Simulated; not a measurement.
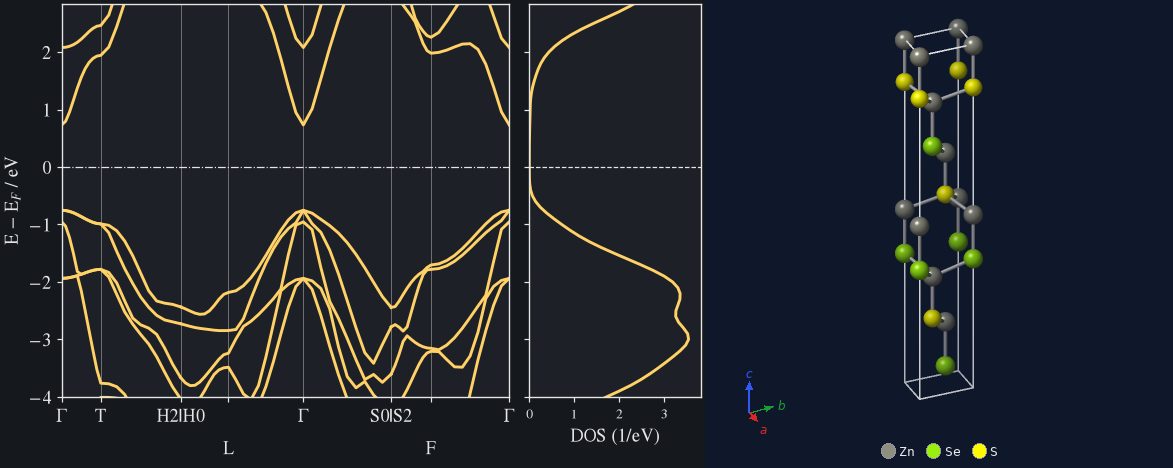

Band structure and density of states, beside the structure. Energies are counted from the Fermi level. The DOS curve is built from the levels of the k mesh with Gaussians 0.55 eV wide, which also blur the band edges; ripples of that width can come from the mesh.

System: Zn₂SeS, space group R3m (No. 160), 4 atoms in the primitive cell, relaxed with r2SCAN.

```cif
data_structure
_symmetry_space_group_name_H-M 'P 1'
_symmetry_Int_Tables_number 1
_cell_length_a 6.7740
_cell_length_b 6.7740
_cell_length_c 6.7740
_cell_angle_alpha 33.529
_cell_angle_beta 33.529
_cell_angle_gamma 33.529
_cell_volume 84.47
loop_
_atom_site_label
_atom_site_type_symbol
_atom_site_fract_x
_atom_site_fract_y
_atom_site_fract_z
_atom_site_occupancy
Zn1 Zn 0.00377 0.00377 0.00377 1
Zn2 Zn 0.49639 0.49639 0.49639 1
Se1 Se 0.62444 0.62444 0.62444 1
S1 S 0.12539 0.12539 0.12539 1
```

Method: PBE, built-in PAW set, no spin polarisation, no spin-orbit coupling, 8×8×8 k mesh, 420 eV cutoff, Fermi-Dirac smearing of 0.02 eV.

Is there a gap? Give its size, its kind and where the band edges lie.

The bands leave a gap. The gap along this path is 1.48 eV and direct: both edges lie at Γ.

What are the direct gaps at T, Γ and F?

The direct gaps are 2.93 eV at T, 1.48 eV at Γ and 3.69 eV at F.

How many bands meet at the valence-band top?

Two bands meet at the valence-band top at Γ: it is doubly degenerate (spin aside).

Spin-orbit coupling is left out, which matters for Se. LDA, GGA and most meta-GGA functionals understate gaps. The cell comes from a database of computed structures, and whether it is the stable form of this composition wasn't checked. In reduced coordinates of the cell that was run, L is (0.5, 0, 0) and F is (0.5, 0.5, 0).

Cost: the PBE band structure behind this (4 atoms in its input) took 23 s of wall time on 2 threads of Arm Neoverse N1, with a peak memory of 0.48 GiB. The command was `dft run input.yaml --threads 2 --pin off --max-ram 2211MiB --backend cpu --events-out ev --progress --plain --runs-dir out`. The host was shared with other jobs. The program was a development build.
